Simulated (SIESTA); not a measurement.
# Ag2O: 7 runs along one coordinate

System: Ag2O (Pn-3m, 6 atoms in the cell).
Method: Kohn-Sham DFT of a periodic cell, LDA, PseudoDojo 0.4 standard, converted to PSML, no spin polarisation (SIESTA 5.4.2).

The 7 runs differ only in the geometry, by an even scaling of the cell at fixed fractional positions. The structure derives from an entry of the Crystallography Open Database.

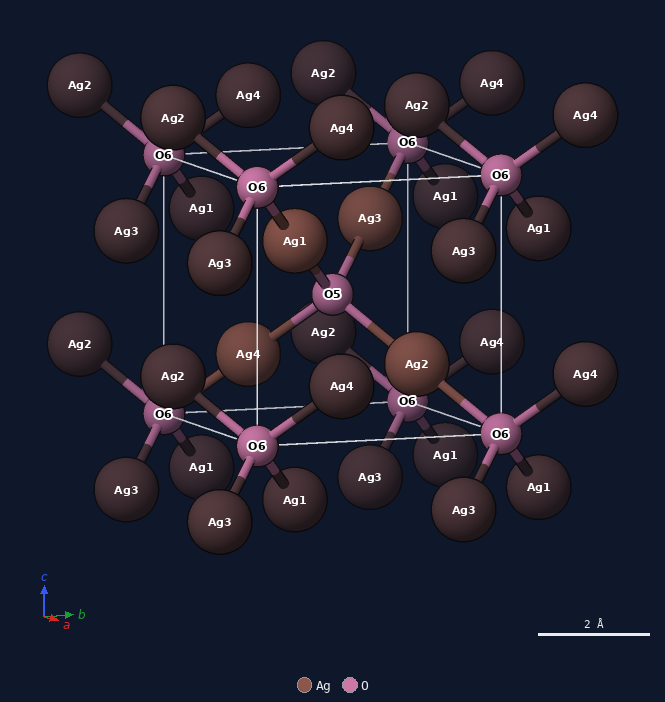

Figure 1. The structure of run 4 (ball-and-stick view of the cell of the calculation, seen slightly off an axis; neighbours outside the cell are drawn fainter; atoms are numbered from 1 in the order of the input). An atom can appear more than once, as a periodic image.

**Input of run 4**
```
SystemName                      Ag2O
SystemLabel                     Ag2O
NumberOfSpecies                 2
NumberOfAtoms                   6
%block ChemicalSpeciesLabel
  1  47 Ag
  2   8 O
%endblock ChemicalSpeciesLabel

LatticeConstant                 1.0 Ang
%block LatticeVectors
     4.7180000000     0.0000000000     0.0000000000
     0.0000000000     4.7180000000     0.0000000000
     0.0000000000     0.0000000000     4.7180000000
%endblock LatticeVectors
AtomicCoordinatesFormat         Fractional
%block AtomicCoordinatesAndAtomicSpecies
     0.7500000000     0.2500000000     0.7500000000  1  Ag
     0.7500000000     0.7500000000     0.2500000000  1  Ag
     0.2500000000     0.7500000000     0.7500000000  1  Ag
     0.2500000000     0.2500000000     0.2500000000  1  Ag
     0.5000000000     0.5000000000     0.5000000000  2  O
     0.0000000000     0.0000000000     0.0000000000  2  O
%endblock AtomicCoordinatesAndAtomicSpecies

%block kgrid.MonkhorstPack
    4   0   0  0.0
    0   4   0  0.0
    0   0   4  0.0
%endblock kgrid.MonkhorstPack
XC.Functional                   LDA
XC.Authors                      PW92
PAO.BasisSize                   DZP
PAO.EnergyShift                 0.003 Ry
Mesh.Cutoff                     800 Ry
OccupationFunction              FD
ElectronicTemperature           0.05 eV
MaxSCFIterations                120
SCF.MustConverge                false
SCF.Mixer.Method                Pulay
SCF.Mixer.Weight                0.25
SCF.Mixer.History               8
SCF.DM.Tolerance                5.0e-05
SCF.H.Tolerance                 1.0e-03 eV
WriteForces                     true
Charge.Mulliken                 end
%block PAO.Basis
  Ag 5
  n=4 0 2
    2.727 0.000
  n=5 0 2
    7.811 0.000
  n=4 1 2
    3.107 0.000
  n=5 1 1
    7.811
  n=4 2 2
    5.129 0.000
%endblock PAO.Basis
```

Command:
```bash
siesta < Ag2O.fdf > Ag2O.out 2>&1
```

Run 3 differs from it as follows:
```diff
-     4.7180000000     0.0000000000     0.0000000000
-     0.0000000000     4.7180000000     0.0000000000
-     0.0000000000     0.0000000000     4.7180000000
+     4.6863346164     0.0000000000     0.0000000000
+     0.0000000000     4.6863346164     0.0000000000
+     0.0000000000     0.0000000000     4.6863346164
```

**Results, with one run withheld**

| run | volume per atom (Å³) | free energy per atom, from the lowest run given (meV) | pressure (GPa) | gap on the mesh (eV) |
| --- | --- | --- | --- | --- |
| 1 | 16.453 | 4.08 | 3.12 | 0.09 |
| 2 | 16.803 | 0.00 | 0.67 | 0.00 |
| 3 | 17.153 | ? | ? | ? |
| 4 | 17.503 | 5.73 | −3.17 | 0.00 |
| 5 | 17.853 | 14.52 | −4.82 | 0.00 |
| 6 | 18.204 | 26.61 | −6.20 | 0.00 |
| 7 | 18.554 | 41.56 | −7.45 | 0.00 |

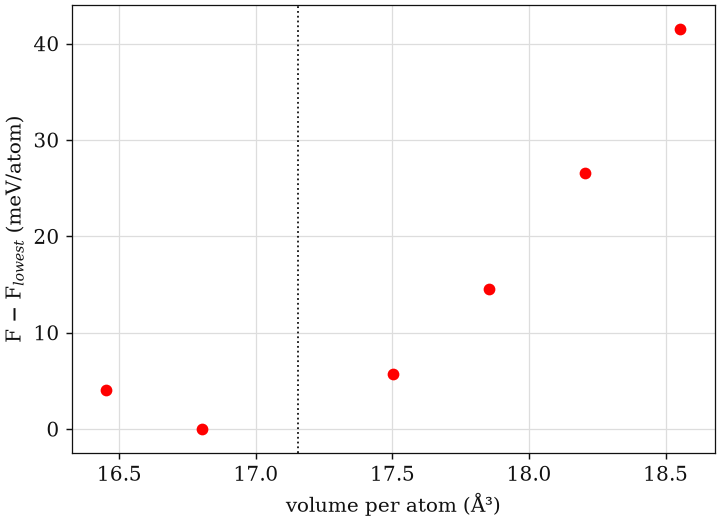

Figure 2. Free energy per atom of the runs given; the dotted line marks run 3.

Estimate the energy of run 3 from the others.

A cubic polynomial in V^(−2/3) (the Birch–Murnaghan form), fitted to the 6 runs given, misses them by at most 0.02 meV per atom. With x = V^(−2/3) − 0.14816 Å⁻², it reads F = 6.3993 − 3705.6 x + 5.073e+05 x² + 2.0727e+06 x³ (meV per atom). At run 3 it gives 0.74 meV per atom, and the run itself gives 0.78. The slope of the fit gives a pressure −dF/dV of −1.36 GPa there, and the run prints −1.34 GPa. The fit has its minimum at 16.919 Å³ per atom, where V d²F/dV² gives 103 GPa: the bulk modulus at this level, since symmetry fixes the shape and the positions. The gap on the mesh lies between 0.00 eV (run 2) and 0.09 eV (run 1); run 3 has 0.00 eV. These are gaps of this functional on this mesh, which can miss the band edges; they aren't the measured gap.

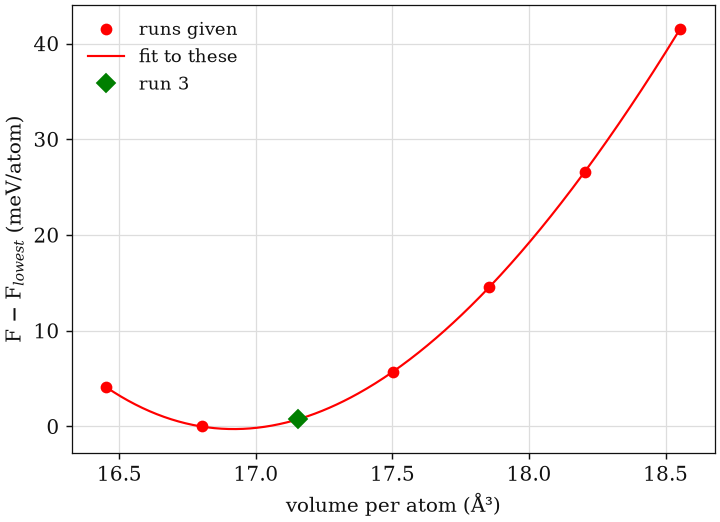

Figure 3. The fit and the withheld run.

**Some lines of the output (run 3)**
```
[...]
outcell: Cell volume (Ang**3)        :    102.9200
stepf: Fermi-Dirac step function
siesta: Etot    =    -17743.152404
siesta: FreeEng =    -17743.156194
        iscf     Eharris(eV)        E_KS(eV)     FreeEng(eV)     dDmax    Ef(eV) dHmax(eV)
siesta: E_KS(eV) =           -17761.4665
siesta: E_KS - E_eggbox =    -17761.4665
siesta: Etot    =    -17761.466480
siesta: FreeEng =    -17761.470576
siesta:         Fermi =      -4.317070
siesta: Cell volume =        102.920026 Ang**3
    Orbital volume contribution        =           4.680892 eV
```

Notes: Points of doubt noted for this run: mulliken charges mean little with such far-reaching orbitals. With a small basis of atomic orbitals these values can differ much from converged plane-wave results.

Run times: 7 timed runs behind this (LDA single point; inputs of 6 atoms) needed 2.3 to 3.3 min of wall time each (median 3 min), on one thread of Intel Xeon at 2.5 GHz (Skylake/Cascade Lake). Launch command of the longest: `siesta Ag2O.fdf > Ag2O.out 2>&1`. The hosts were shared with other jobs.
